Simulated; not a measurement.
# Nudged elastic band of Ti₁₆Si (part 2 of 2)

Ti₁₆Si (defect cell, 17 atoms in the cell); DFT PBE, scalar-relativistic, plane waves, PAW, no spin polarisation; cutoff 420 eV, 4×4×4 k-mesh, Gaussian smearing of 0.1 eV. The structure derives from a Materials Project entry. It belongs to a series of runs on one base structure; here: climbing-image band for the jump of Si by 3.06 A.

Geometry of the input (Å; fractional positions):
```
2.2898  -3.9660  5.6643
2.2898  3.9660  5.6643
-4.5795  0.0000  5.6643
Si 0.3266  0.3266  0.3266
Ti 0.6671  0.6671  0.6671
Ti 0.8326  0.8326  0.8326
Ti 1.0009  0.0009  0.0009
Ti 0.1660  0.1660  0.1660
Ti 0.7494  0.4168  0.0820
Ti 0.9258  0.5816  0.2479
Ti 0.0820  0.7494  0.4168
Ti 0.2479  0.9258  0.5816
Ti 0.4168  0.0820  0.7494
Ti 0.5816  0.2479  0.9258
Ti 0.0820  0.4168  0.7494
Ti 0.2479  0.5816  0.9258
Ti 0.4168  0.7494  0.0820
Ti 0.5816  0.9258  0.2479
Ti 0.7494  0.0820  0.4168
Ti 0.9258  0.2479  0.5816
```

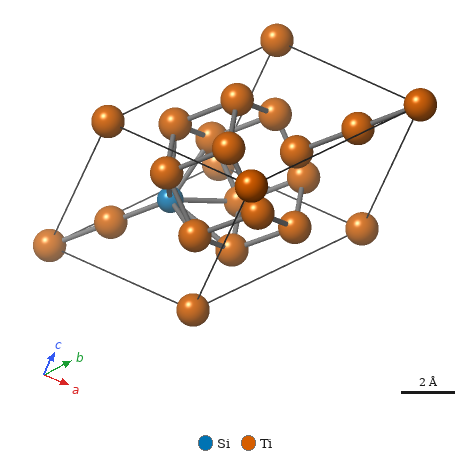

The structure as given in the input (ball-and-stick view of the cell of the calculation, seen at an oblique angle). An atom can appear more than once, as a periodic image.

### Output, continued
```
  k-point 1: bands = ["-44.5966", "-44.5898", "-44.5391", "-44.5101", "-44.4223", "-44.3838", "-44.3668", "-44.3640", "-44.3256", "-44.3225", "-44.3163", "-44.3145", "-44.2707", "-44.2705", "-44.2535", "-44.2052", "-21.0648", "-21.0446", "-21.0203", "-20.9904", "-20.9711", "-20.9650", "-20.9635", "-20.9424", "-20.9183", "-20.9030", "-20.8957", "-20.8752", "-20.8720", "-20.8391", "-20.8289", "-20.8230", "-20.8024", "-20.8010", "-20.7631", "-20.7401", "-20.7187", "-20.7100", "-20.6883", "-20.6847", "-20.6620", "-20.6351", "-20.6219", "-20.6203", "-20.6102", "-20.5921", "-20.5694", "-20.5684", "-20.5313", "-20.5282", "-20.4786", "-20.4714", "-20.4569", "-20.4334", "-20.3964", "-20.3923", "-20.3761", "-20.3463", "-20.3310", "-20.3094", "-20.2996", "-20.2819", "-20.2677", "-20.2191", "4.5524", "7.2215", "8.4149", "9.0458", "9.2133", "9.3685", "9.4596", "9.6980", "9.8486", "9.9322", "10.1386", "10.3561", "10.4137", "10.5280", "10.5889", "10.6800", "10.7210", "10.7970", "10.9220", "11.0609", "11.1347", "11.1965", "11.2574", "11.3499", "11.4050", "11.4868", "11.5103", "11.6342", "11.7281", "11.7317", "11.8614", "11.8666", "12.0932", "12.1248", "12.1280", "12.3027", "12.3525", "12.4057", "12.6050", "12.6155", "12.6600", "12.7582", "12.7849", "12.9375", "13.0935", "13.1229", "13.1932", "13.2151", "13.2786", "13.3146", "13.4010", "13.4503", "13.5660", "13.5898"]
  k-point 2: bands = ["-44.5945", "-44.5910", "-44.5389", "-44.5099", "-44.4098", "-44.4037", "-44.3763", "-44.3483", "-44.3398", "-44.3233", "-44.3158", "-44.2965", "-44.2889", "-44.2616", "-44.2313", "-44.2217", "-21.0577", "-21.0480", "-21.0250", "-20.9945", "-20.9825", "-20.9775", "-20.9688", "-20.9644", "-20.9389", "-20.9016", "-20.9014", "-20.8641", "-20.8623", "-20.8301", "-20.8106", "-20.8102", "-20.7798", "-20.7552", "-20.7552", "-20.7358", "-20.7283", "-20.7130", "-20.6930", "-20.6911", "-20.6838", "-20.6668", "-20.6619", "-20.6295", "-20.6293", "-20.5962", "-20.5372", "-20.5164", "-20.5125", "-20.5002", "-20.4669", "-20.4512", "-20.4456", "-20.4290", "-20.4270", "-20.3853", "-20.3643", "-20.3514", "-20.3425", "-20.3372", "-20.3138", "-20.2866", "-20.2685", "-20.2326", "4.6213", "7.2225", "8.2247", "8.8380", "9.0919", "9.3945", "9.5719", "9.8700", "9.9372", "10.0264", "10.1942", "10.2854", "10.3781", "10.5407", "10.5419", "10.7720", "10.7896", "10.8925", "10.9181", "10.9403", "10.9776", "11.1038", "11.1178", "11.1891", "11.3549", "11.4966", "11.5125", "11.7019", "11.7294", "11.7953", "11.8108", "11.8315", "12.0065", "12.0827", "12.1343", "12.2173", "12.3442", "12.5929", "12.7513", "12.7782", "12.8184", "12.8869", "12.9060", "12.9740", "12.9926", "13.0325", "13.0920", "13.1727", "13.2800", "13.3168", "13.3566", "13.3643", "13.4557", "13.5103"]
  k-point 31: bands = ["-44.5945", "-44.5910", "-44.5389", "-44.5099", "-44.4098", "-44.4037", "-44.3763", "-44.3483", "-44.3398", "-44.3233", "-44.3158", "-44.2965", "-44.2889", "-44.2616", "-44.2313", "-44.2217", "-21.0577", "-21.0480", "-21.0250", "-20.9945", "-20.9825", "-20.9775", "-20.9688", "-20.9644", "-20.9389", "-20.9016", "-20.9014", "-20.8641", "-20.8623", "-20.8301", "-20.8106", "-20.8102", "-20.7798", "-20.7552", "-20.7552", "-20.7358", "-20.7283", "-20.7130", "-20.6930", "-20.6911", "-20.6838", "-20.6668", "-20.6619", "-20.6295", "-20.6293", "-20.5962", "-20.5372", "-20.5164", "-20.5125", "-20.5002", "-20.4669", "-20.4512", "-20.4456", "-20.4290", "-20.4270", "-20.3853", "-20.3643", "-20.3514", "-20.3425", "-20.3372", "-20.3138", "-20.2866", "-20.2685", "-20.2326", "4.6213", "7.2225", "8.2247", "8.8380", "9.0919", "9.3945", "9.5719", "9.8700", "9.9372", "10.0264", "10.1942", "10.2854", "10.3781", "10.5407", "10.5419", "10.7720", "10.7896", "10.8925", "10.9181", "10.9403", "10.9776", "11.1038", "11.1178", "11.1891", "11.3549", "11.4966", "11.5125", "11.7019", "11.7294", "11.7953", "11.8108", "11.8315", "12.0065", "12.0827", "12.1343", "12.2173", "12.3442", "12.5929", "12.7513", "12.7782", "12.8184", "12.8869", "12.9060", "12.9740", "12.9926", "13.0325", "13.0920", "13.1727", "13.2800", "13.3168", "13.3566", "13.3643", "13.4557", "13.5103"]
this run last wrote the band of iteration 3 to [file]
--- NEB band (7 images, 3 band iterations, 126 SCF iterations) ---
  forward barrier  = 0.792463 eV
  backward barrier = 0.792463 eV
  lagrangian_above_aufbau_ev (what the smearing adds, to first order; not taken off the barriers): saddle image -0.057584 eV, end points -0.057380 and -0.057380 eV
  climbing image's point = of an order that was not read
  energies are F+E_penalty+E_count in eV, relative to image 0
  image     s (Å)  Δ vs image 0  max|band force component| (eV/Å)
      0    0.0000      0.000000                                 —
      1    0.5016      0.289257                          2.007e-2
      2    1.0033      0.648525                          2.714e-2
  *   3    1.5052      0.792463                          2.532e-2
      4    2.0071      0.648525                          2.714e-2
      5    2.5088      0.289257                          2.007e-2
      6    3.0104      0.000000                                 —
  climbing-image geometry (image 3):
  cell:  # Å, volume = 308.6346 Å³
    - [2.2897681504, -3.9659947741, 5.6643452958]
    - [2.2897681504, 3.9659947741, 5.6643452958]
    - [-4.5795363009, 0.0, 5.6643452958]
  atoms:
    - { symbol: Si, position: [0.4166666646178119, 0.4166666671333397, 0.4166666657476137] }
    - { symbol: Ti, position: [0.6663554231658665, 0.666355436730085, 0.6663554160081968] }
    - { symbol: Ti, position: [0.8331339643080364, 0.8331339781552209, 0.8331339582520841] }
    - { symbol: Ti, position: [1.0001993743781217, 0.00019935162563500253, 0.0001993834989093557] }
    - { symbol: Ti, position: [0.16697791343774152, 0.16697790218121553, 0.16697791571356527] }
    - { symbol: Ti, position: [0.7519625499875093, 0.416666664431268, 0.08137077589509478] }
    - { symbol: Ti, position: [0.9166666622196538, 0.5871436493634592, 0.246189695368893] }
    - { symbol: Ti, position: [0.08137077817916577, 0.7519625530700025, 0.4166666667766074] }
    - { symbol: Ti, position: [0.24618967205150488, 0.9166666777265369, 0.5871436422436452] }
    - { symbol: Ti, position: [0.41666666980836015, 0.0813707850137852, 0.751962557298677] }
    - { symbol: Ti, position: [0.5871436537036469, 0.2461896762229201, 0.9166666614981672] }
    - { symbol: Ti, position: [0.0813707843047487, 0.4166666738566699, 0.7519625551790914] }
    - { symbol: Ti, position: [0.24618969090040888, 0.5871436398477979, 0.9166666690807128] }
    - { symbol: Ti, position: [0.4166666611278347, 0.7519625479796215, 0.08137077849030055] }
    - { symbol: Ti, position: [0.5871436428944573, 0.9166666593191769, 0.24618969828873505] }
    - { symbol: Ti, position: [0.7519625532991905, 0.08137078197479736, 0.416666665688953] }
    - { symbol: Ti, position: [0.91666667486594, 0.24618968861846718, 0.5871436282207514] }
```

### The last band as extended XYZ (Å, eV, eV/Å)
```
17
Lattice="2.2898 -3.9660 5.6643 2.2898 3.9660 5.6643 -4.5795 0.0000 5.6643" Properties=species:S:1:pos:R:3:forces:R:3 image=0 energy=-40628.58420
Si    0.0000    0.0000    5.5492    0.0000   0.0000   0.0013
Ti    0.0000    0.0000   11.3364    0.0000   0.0000   0.0029
Ti    0.0000    0.0000   14.1483    0.0000   0.0000   0.0007
Ti    2.2898   -3.9660    5.6803    0.0000   0.0000   0.0014
Ti    0.0000    0.0000    2.8204    0.0000   0.0000  -0.0047
Ti    2.2946   -1.3192    7.0699    0.0003   0.0005   0.0000
Ti    2.3162   -1.3649    9.9425    0.0023  -0.0010  -0.0003
Ti   -0.0049    2.6468    7.0699   -0.0006   0.0001   0.0000
Ti    0.0239    2.6884    9.9425   -0.0003   0.0025  -0.0003
Ti   -2.2898   -1.3276    7.0699    0.0003  -0.0006   0.0000
Ti   -2.3401   -1.3235    9.9425   -0.0020  -0.0015  -0.0003
Ti   -2.2898    1.3276    7.0699    0.0003   0.0006   0.0000
Ti   -2.3401    1.3235    9.9425   -0.0020   0.0015  -0.0003
Ti    2.2946    1.3192    7.0699    0.0003  -0.0005   0.0000
Ti    2.3162    1.3649    9.9425    0.0023   0.0010  -0.0003
Ti   -0.0049   -2.6468    7.0699   -0.0006  -0.0001   0.0000
Ti    0.0239   -2.6884    9.9425   -0.0003  -0.0025  -0.0003
17
Lattice="2.2898 -3.9660 5.6643 2.2898 3.9660 5.6643 -4.5795 0.0000 5.6643" Properties=species:S:1:pos:R:3:forces:R:3 image=1 energy=-40628.29495
Si    0.0000    0.0000    6.0577    0.0000   0.0000  -0.8054
Ti    0.0000    0.0000   11.3191    0.0000   0.0000   0.0475
Ti    0.0000    0.0000   14.1461    0.0000   0.0000   0.0345
Ti    2.2898   -3.9660    5.6686    0.0000   0.0000   0.0617
Ti    0.0000    0.0000    2.8662    0.0000   0.0000   0.0625
Ti    2.2936   -1.3220    7.0703   -0.0056   0.0035   0.0360
Ti    2.3185   -1.3423    9.9335    0.0165  -0.0345   0.0638
Ti   -0.0019    2.6473    7.0703   -0.0003  -0.0066   0.0360
Ti    0.0032    2.6790    9.9335    0.0216   0.0316   0.0638
Ti   -2.2916   -1.3253    7.0703    0.0058   0.0031   0.0360
Ti   -2.3217   -1.3368    9.9335   -0.0381   0.0029   0.0638
Ti   -2.2916    1.3253    7.0703    0.0058  -0.0031   0.0360
Ti   -2.3217    1.3368    9.9335   -0.0381  -0.0029   0.0638
Ti    2.2936    1.3220    7.0703   -0.0056  -0.0035   0.0360
Ti    2.3185    1.3423    9.9335    0.0165   0.0345   0.0638
Ti   -0.0019   -2.6473    7.0703   -0.0003   0.0066   0.0360
Ti    0.0032   -2.6790    9.9335    0.0216  -0.0316   0.0638
17
Lattice="2.2898 -3.9660 5.6643 2.2898 3.9660 5.6643 -4.5795 0.0000 5.6643" Properties=species:S:1:pos:R:3:forces:R:3 image=2 energy=-40627.93568
Si    0.0000    0.0000    6.5680    0.0000   0.0000  -0.5203
Ti    0.0000    0.0000   11.3202    0.0000   0.0000   0.0107
Ti    0.0000    0.0000   14.1545    0.0000   0.0000   0.0190
Ti    2.2898   -3.9660    5.6669    0.0000   0.0000   0.0019
Ti    0.0000    0.0000    2.8454    0.0000   0.0000   0.0433
Ti    2.2983   -1.3263    7.0766   -0.0047   0.0054   0.0309
Ti    2.3207   -1.3211    9.9230   -0.0015  -0.0253   0.0433
Ti   -0.0006    2.6535    7.0766   -0.0023  -0.0068   0.0309
Ti   -0.0162    2.6703    9.9230    0.0227   0.0113   0.0433
Ti   -2.2977   -1.3273    7.0766    0.0070   0.0014   0.0309
Ti   -2.3044   -1.3492    9.9230   -0.0211   0.0140   0.0433
Ti   -2.2977    1.3273    7.0766    0.0070  -0.0014   0.0309
Ti   -2.3044    1.3492    9.9230   -0.0211  -0.0140   0.0433
Ti    2.2983    1.3263    7.0766   -0.0047  -0.0054   0.0309
Ti    2.3207    1.3211    9.9230   -0.0015   0.0253   0.0433
Ti   -0.0006   -2.6535    7.0766   -0.0023   0.0068   0.0309
Ti   -0.0162   -2.6703    9.9230    0.0227  -0.0113   0.0433
17
Lattice="2.2898 -3.9660 5.6643 2.2898 3.9660 5.6643 -4.5795 0.0000 5.6643" Properties=species:S:1:pos:R:3:forces:R:3 image=3 energy=-40627.79174
Si    0.0000    0.0000    7.0804    0.0000   0.0000   0.0000
Ti    0.0000    0.0000   11.3234    0.0000   0.0000  -0.0092
Ti    0.0000    0.0000   14.1575    0.0000   0.0000   0.0253
Ti    2.2898   -3.9660    5.6677    0.0000   0.0000  -0.0253
Ti    0.0000    0.0000    2.8375    0.0000   0.0000   0.0092
Ti    2.3032   -1.3298    7.0804   -0.0058   0.0034   0.0000
Ti    2.3159   -1.3069    9.9126   -0.0077  -0.0045   0.0000
Ti    0.0000    2.6596    7.0804    0.0000  -0.0067   0.0000
Ti   -0.0262    2.6591    9.9126    0.0077  -0.0045   0.0000
Ti   -2.3032   -1.3298    7.0804    0.0058   0.0033   0.0000
Ti   -2.2898   -1.3522    9.9126    0.0000   0.0089   0.0000
Ti   -2.3032    1.3298    7.0804    0.0058  -0.0034   0.0000
Ti   -2.2898    1.3522    9.9126    0.0000  -0.0089   0.0000
Ti    2.3032    1.3298    7.0804   -0.0058  -0.0033   0.0000
Ti    2.3159    1.3069    9.9126   -0.0077   0.0045   0.0000
Ti    0.0000   -2.6596    7.0804    0.0000   0.0067   0.0000
Ti   -0.0262   -2.6591    9.9126    0.0077   0.0045   0.0000
17
Lattice="2.2898 -3.9660 5.6643 2.2898 3.9660 5.6643 -4.5795 0.0000 5.6643" Properties=species:S:1:pos:R:3:forces:R:3 image=4 energy=-40627.93568
Si    0.0000    0.0000    7.5929    0.0000   0.0000   0.5203
Ti    0.0000    0.0000   11.3155    0.0000   0.0000  -0.0433
Ti    0.0000    0.0000   14.1583    0.0000   0.0000  -0.0019
Ti    2.2898   -3.9660    5.6707    0.0000   0.0000  -0.0190
Ti    0.0000    0.0000    2.8406    0.0000   0.0000  -0.0107
Ti    2.2977   -1.3273    7.0843   -0.0070   0.0014  -0.0309
Ti    2.3060   -1.2957    9.9022   -0.0227   0.0113  -0.0433
Ti    0.0006    2.6535    7.0843    0.0023  -0.0068  -0.0309
Ti   -0.0309    2.6449    9.9022    0.0015  -0.0253  -0.0433
Ti   -2.2983   -1.3263    7.0843    0.0047   0.0054  -0.0309
Ti   -2.2751   -1.3492    9.9022    0.0211   0.0140  -0.0433
Ti   -2.2983    1.3263    7.0843    0.0047  -0.0054  -0.0309
Ti   -2.2751    1.3492    9.9022    0.0211  -0.0140  -0.0433
Ti    2.2977    1.3273    7.0843   -0.0070  -0.0014  -0.0309
Ti    2.3060    1.2957    9.9022   -0.0227  -0.0113  -0.0433
Ti    0.0006   -2.6535    7.0843    0.0023   0.0068  -0.0309
Ti   -0.0309   -2.6449    9.9022    0.0015   0.0253  -0.0433
17
Lattice="2.2898 -3.9660 5.6643 2.2898 3.9660 5.6643 -4.5795 0.0000 5.6643" Properties=species:S:1:pos:R:3:forces:R:3 image=5 energy=-40628.29495
Si    0.0000    0.0000    8.1032    0.0000   0.0000   0.8054
Ti    0.0000    0.0000   11.2947    0.0000   0.0000  -0.0625
Ti    0.0000    0.0000   14.1566    0.0000   0.0000  -0.0617
Ti    2.2898   -3.9660    5.6791    0.0000   0.0000  -0.0345
Ti    0.0000    0.0000    2.8418    0.0000   0.0000  -0.0475
Ti    2.2916   -1.3253    7.0905   -0.0058   0.0031  -0.0360
Ti    2.2866   -1.2869    9.8917   -0.0216   0.0316  -0.0638
Ti    0.0019    2.6473    7.0905    0.0003  -0.0066  -0.0360
Ti   -0.0288    2.6237    9.8917   -0.0165  -0.0345  -0.0638
Ti   -2.2936   -1.3220    7.0905    0.0056   0.0035  -0.0360
Ti   -2.2578   -1.3368    9.8917    0.0381   0.0029  -0.0638
Ti   -2.2936    1.3220    7.0905    0.0056  -0.0035  -0.0360
Ti   -2.2578    1.3368    9.8917    0.0381  -0.0029  -0.0638
Ti    2.2916    1.3253    7.0905   -0.0058  -0.0031  -0.0360
Ti    2.2866    1.2869    9.8917   -0.0216  -0.0316  -0.0638
Ti    0.0019   -2.6473    7.0905    0.0003   0.0066  -0.0360
Ti   -0.0288   -2.6237    9.8917   -0.0165   0.0345  -0.0638
17
Lattice="2.2898 -3.9660 5.6643 2.2898 3.9660 5.6643 -4.5795 0.0000 5.6643" Properties=species:S:1:pos:R:3:forces:R:3 image=6 energy=-40628.58420
Si    0.0000    0.0000    8.6117    0.0000   0.0000  -0.0013
Ti    0.0000    0.0000   11.3404    0.0000   0.0000   0.0047
Ti    0.0000    0.0000   14.1449    0.0000   0.0000  -0.0014
Ti    2.2898   -3.9660    5.6769    0.0000   0.0000  -0.0007
Ti    0.0000    0.0000    2.8244    0.0000   0.0000  -0.0029
Ti    2.2898   -1.3276    7.0910   -0.0003  -0.0006   0.0000
Ti    2.2659   -1.2776    9.8828    0.0003   0.0025   0.0003
Ti    0.0049    2.6468    7.0910    0.0006   0.0001   0.0000
Ti   -0.0265    2.6011    9.8828   -0.0023  -0.0010   0.0003
Ti   -2.2946   -1.3192    7.0910   -0.0003   0.0005   0.0000
Ti   -2.2394   -1.3235    9.8828    0.0020  -0.0015   0.0003
Ti   -2.2946    1.3192    7.0910   -0.0003  -0.0005   0.0000
Ti   -2.2394    1.3235    9.8828    0.0020   0.0015   0.0003
Ti    2.2898    1.3276    7.0910   -0.0003   0.0006   0.0000
Ti    2.2659    1.2776    9.8828    0.0003  -0.0025   0.0003
Ti    0.0049   -2.6468    7.0910    0.0006   0.0000   0.0000
Ti   -0.0265   -2.6011    9.8828   -0.0023   0.0010   0.0003
```

### Results in brief

| quantity | value |
| --- | --- |
| outcome | converged |
| highest image above the start | 0.792 eV |
| highest image above the end | 0.792 eV |
| electrons treated | 196 |
| hardware | 4 threads of AMD EPYC (Zen 5), 32 GiB of memory available, shared host |
| wall time | 3.9 min (CPU time 11 min) |
| peak memory | 4.7 GiB |

### Notes

Whether the highest image is a saddle point, and of what order, was not checked.
